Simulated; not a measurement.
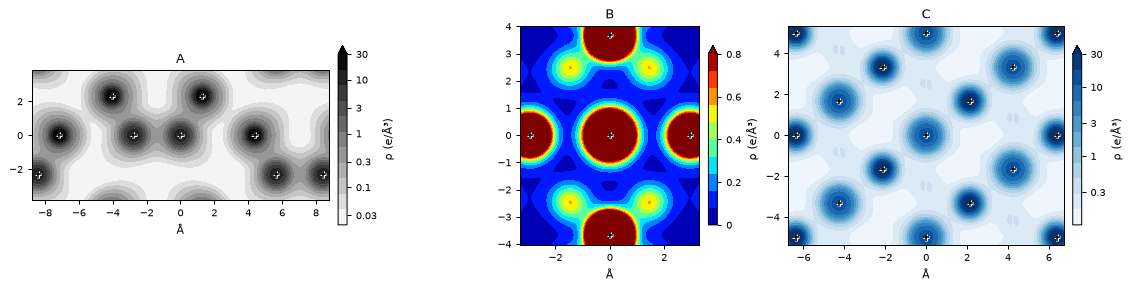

The valence charge density (pseudo) of 3 systems, each on a plane through atoms (crosses mark nuclei in the plane).

These are results of an electronic-structure code, Kohn-Sham DFT of a periodic cell, PBEsol, built-in PAW, not measurements.

System 1: InSe, the (110) plane of the conventional cell. Space group P-6m2; a cell that goes back to a database of computed crystals (as listed there, or changed since), not necessarily the ambient phase.

```
In Se
1.0
     4.00872    0.00000    0.00000
    -2.00436    3.47166    0.00000
     0.00000    0.00000   16.86301
In Se
4 4
Direct
  0.33333 0.66667 0.08232
  0.33333 0.66667 0.91768
  0.00000 0.00000 0.41767
  0.00000 0.00000 0.58233
  0.33333 0.66667 0.34193
  0.33333 0.66667 0.65807
  0.66667 0.33333 0.15807
  0.66667 0.33333 0.84193
```

System 2: ZrPbO$_{3}$, the (011) plane of the conventional cell. Space group Cmmm; a cell that goes back to a database of computed crystals (as listed there, or changed since), not necessarily the ambient phase; computed pressure about −7 GPa in this cell.

```cif
data_structure
_symmetry_space_group_name_H-M 'P 1'
_symmetry_Int_Tables_number 1
_cell_length_a 5.8928
_cell_length_b 6.0119
_cell_length_c 4.2089
_cell_angle_alpha 90.000
_cell_angle_beta 90.000
_cell_angle_gamma 90.000
_cell_volume 149.11
loop_
_atom_site_label
_atom_site_type_symbol
_atom_site_fract_x
_atom_site_fract_y
_atom_site_fract_z
_atom_site_occupancy
Pb1 Pb 0.00000 0.50000 0.50000 1
Pb2 Pb 0.50000 0.00000 0.50000 1
Zr1 Zr 0.00000 0.00000 0.00000 1
Zr2 Zr 0.50000 0.50000 0.00000 1
O1 O 0.25000 0.25000 0.00000 1
O2 O 0.75000 0.75000 0.00000 1
O3 O 0.00000 0.00000 0.50000 1
O4 O 0.50000 0.50000 0.50000 1
O5 O 0.25000 0.75000 0.00000 1
O6 O 0.75000 0.25000 0.00000 1
```

System 3: CuAu, the (110) plane of the conventional cell. Space group R-3m; a cell that goes back to a database of computed crystals (as listed there, or changed since), not necessarily the ambient phase; computed pressure about −8 GPa in this cell.

> Which map belongs to which system?

Panel A is system 1, InSe: the plane holds In and Se. In–Se (2.64 Å): ρ is about 0.4 e/Å³ halfway. Panel B is system 2, ZrPbO$_{3}$: the plane holds Pb, Zr and O. Pb–O (2.95 Å): ρ is about 0.14 e/Å³ halfway. Panel C is system 3, CuAu: the plane holds Au and Cu. Cu–Au (2.70 Å): ρ is about 0.3 e/Å³ halfway.

Wall time of the runs: PBEsol band structure (2 runs, 2 to 5 atoms), 5.3 to 6.8 s each on 2 threads; PBEsol cell relaxation (8 atoms), 1.7 min on 4 threads. They ran on Arm Neoverse V2. Launch command of the longest: `dft run input.yaml --threads 4 --pin off --max-ram 11264MiB --backend cpu --events-out ev --progress --plain --runs-dir out`. This isn't a like-for-like benchmark. The hosts were shared, and the program was a development build.
